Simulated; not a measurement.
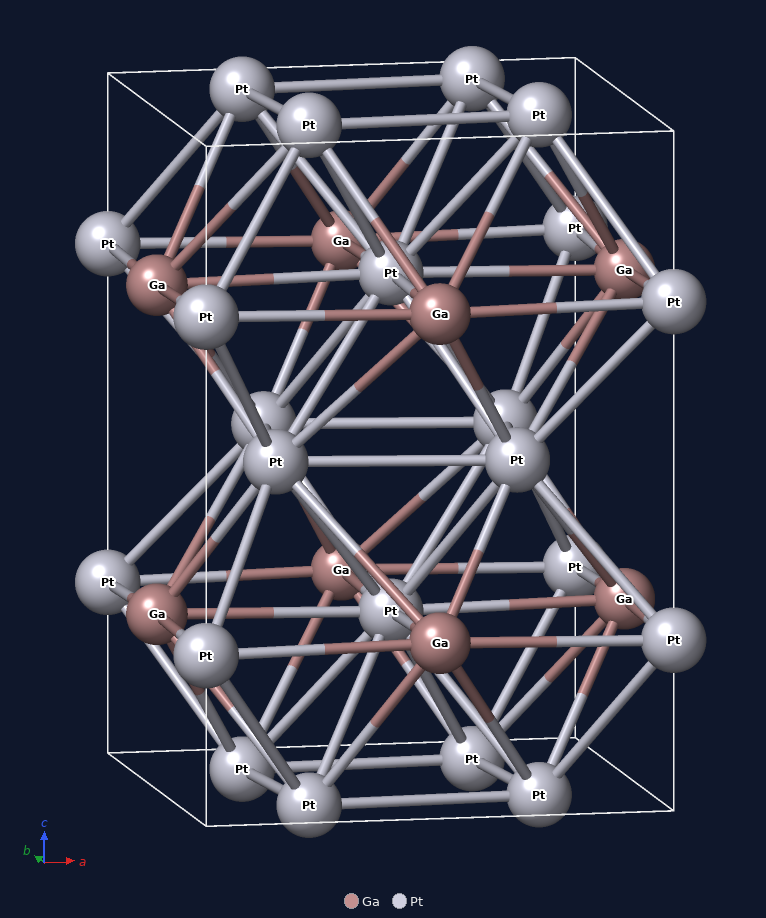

Structure drawing (ball-and-stick), viewed slightly off an axis. Atoms at the boundary of the simulation cell (the box) are drawn once for each face, edge or corner they touch.

```xyz
16
Lattice="5.5012 0.0000 0.0000 0.0000 5.5012 0.0000 0.0000 0.0000 7.9276" Properties=species:S:1:pos:R:3 pbc="T T T"
Ga    0.0000    2.7506    2.0453
Ga    2.7506    0.0000    2.0453
Ga    2.7506    0.0000    5.8823
Ga    0.0000    2.7506    5.8823
Pt    1.2708    4.0214    0.0000
Pt    1.4798    1.2708    0.0000
Pt    4.2304    1.4798    0.0000
Pt    4.0214    4.2304    0.0000
Pt    0.0000    0.0000    1.9898
Pt    2.7506    2.7506    5.9378
Pt    0.0000    0.0000    5.9378
Pt    2.7506    2.7506    1.9898
Pt    1.5953    4.3459    3.9638
Pt    1.1552    1.5953    3.9638
Pt    3.9058    1.1552    3.9638
Pt    4.3459    3.9058    3.9638
```

Electronic-structure method: DFT, PAW plane waves, r2SCAN. Parameters: a plane-wave cutoff of 500 eV, k-points on a 6×6×5 grid, Gaussian smearing of 0.018 eV, no spin polarisation.

Question: Give the Bader charge of each element.

Answer: Ga +1.00 e; Pt -0.35 to -0.31 e.

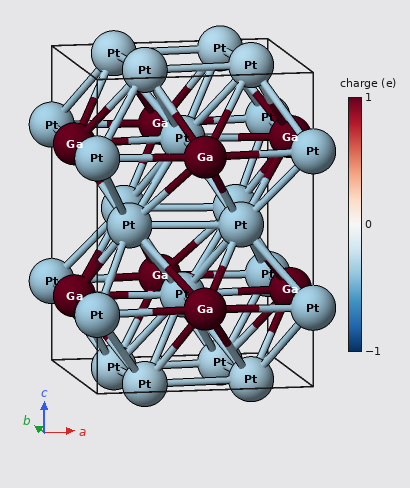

The atoms coloured by those charges.

Provenance: a structure as deposited in the Crystallography Open Database, scaled to 101.6 % of the listed volume; not relaxed. The program was used for an electronic-structure calculation on it.

At this level of theory the cell isn't at rest (force components up to 1.0 eV/Å), so its distances can differ from those at equilibrium, the more so the softer the solid.

Time and hardware: the run behind this (16 atoms in its input) took 5.8 min of wall time on one thread (processor not recorded). The program was a development build.
